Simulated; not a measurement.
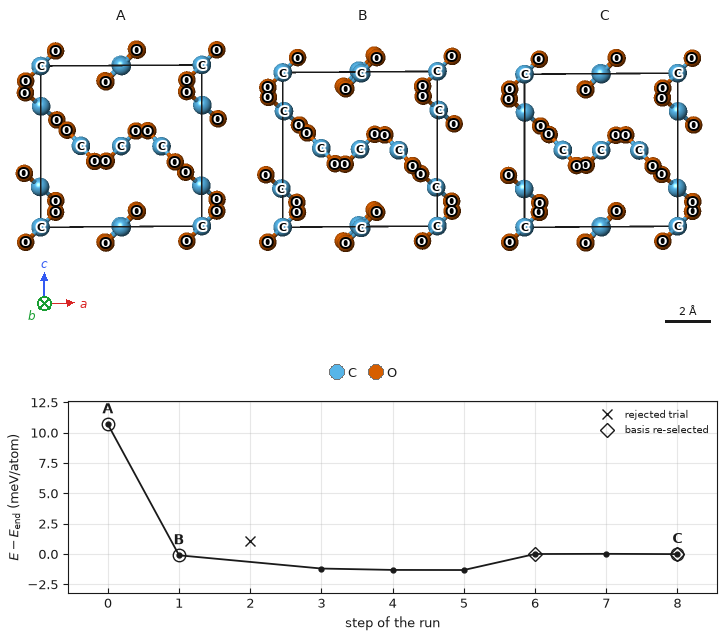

Frames of a relaxation of a crystal of CO₂ (built on the database structure type), marked on the history of the run. The picture is a ball-and-stick view of the cell of the calculation, seen along the b axis.

Method: DFT, r2SCAN+rVV10, plane waves, PAW.

Input
```yaml
crystal:
  lattice:
    - [5.0909728007, 2.939274517, 4.2015342764]
    - [-5.0909728007, 2.939274517, 4.2015342764]
    - [0.0, -5.8785490339, 4.2015342764]
  atoms:
    - { symbol: C, position: [0.0, 0.0, 0.0] }
    - { symbol: C, position: [0.5, 0.5, 0.5] }
    - { symbol: C, position: [0.4967043783, 0.75, 0.0032956217] }
    - { symbol: C, position: [0.75, 0.0032956217, 0.4967043783] }
    - { symbol: C, position: [0.0032956217, 0.4967043783, 0.75] }
    - { symbol: C, position: [0.9967043783, 0.5032956217, 0.25] }
    - { symbol: C, position: [0.5032956217, 0.25, 0.9967043783] }
    - { symbol: C, position: [0.25, 0.9967043783, 0.5032956217] }
    - { symbol: O, position: [0.907249234, 0.907249234, 0.907249234] }
    - { symbol: O, position: [0.407249234, 0.407249234, 0.407249234] }
    - { symbol: O, position: [0.092750766, 0.092750766, 0.092750766] }
    - { symbol: O, position: [0.592750766, 0.592750766, 0.592750766] }
    - { symbol: O, position: [0.594357294, 0.6649036788, 0.1008170637] }
    - { symbol: O, position: [0.6649036788, 0.1008170637, 0.594357294] }
    - { symbol: O, position: [0.1008170637, 0.594357294, 0.6649036788] }
    - { symbol: O, position: [0.094357294, 0.6008170637, 0.1649036788] }
    - { symbol: O, position: [0.6008170637, 0.1649036788, 0.094357294] }
    - { symbol: O, position: [0.1649036788, 0.094357294, 0.6008170637] }
    - { symbol: O, position: [0.405642706, 0.3350963212, 0.8991829363] }
    - { symbol: O, position: [0.3350963212, 0.8991829363, 0.405642706] }
    - { symbol: O, position: [0.8991829363, 0.405642706, 0.3350963212] }
    - { symbol: O, position: [0.905642706, 0.3991829363, 0.8350963212] }
    - { symbol: O, position: [0.3991829363, 0.8350963212, 0.905642706] }
    - { symbol: O, position: [0.8350963212, 0.905642706, 0.3991829363] }
kpoints:
  mp_grid: { grid: [4, 4, 4] }
hamiltonian:
  xc: r2scan
  dispersion: rvv10
scf:
  occupations: { method: fermi_dirac, width: 0.02 }
relax:
  f_tol: 0.005
  cell: {}
```

What happens along the run?

After 5 accepted moves (8 points after the start) the energy has fallen by 10.7 meV per atom. The largest force component goes from 0.82 to 0.0029 eV/Å. Pressure: −3.12 GPa at the start and −0.01 GPa at the end. The line search rejected the trial step at point 2 of the run, counted from 0. At 2 points the geometry stayed and the basis and grid were re-selected for the new cell (energy shift of 1.3 meV per atom at most each time). The largest moves relative to the cell, 0.051 Å, are those of O9, O10, O11 and O12. O9 goes along [−1 −1 −1]. By element the largest moves are O 0.051 Å, C 0.003 Å. Cell: a = b = c 7.226 → 6.861 Å (−5.0 %). Volume −14.4 %. Some distances before and after: C1–O11 1.169 → 1.160 Å. The space group stays R-3c (No. 167). Energy changes below include the shifts from bases selected anew. From step 0 to 1: O atoms move most (0.06 Å), volume −11.6 %, energy −10.8 meV per atom. From step 1 to 8: O atoms move most (0.05 Å), volume −3.1 %, energy +0.1 meV per atom.

The r2SCAN+rVV10 relaxation behind this (24 atoms in its input) took 21 s of wall time on one NVIDIA H100 GPU, with 4 threads of AMD EPYC 7R13 (Zen 3). The host was shared with other jobs. The program was a development build.
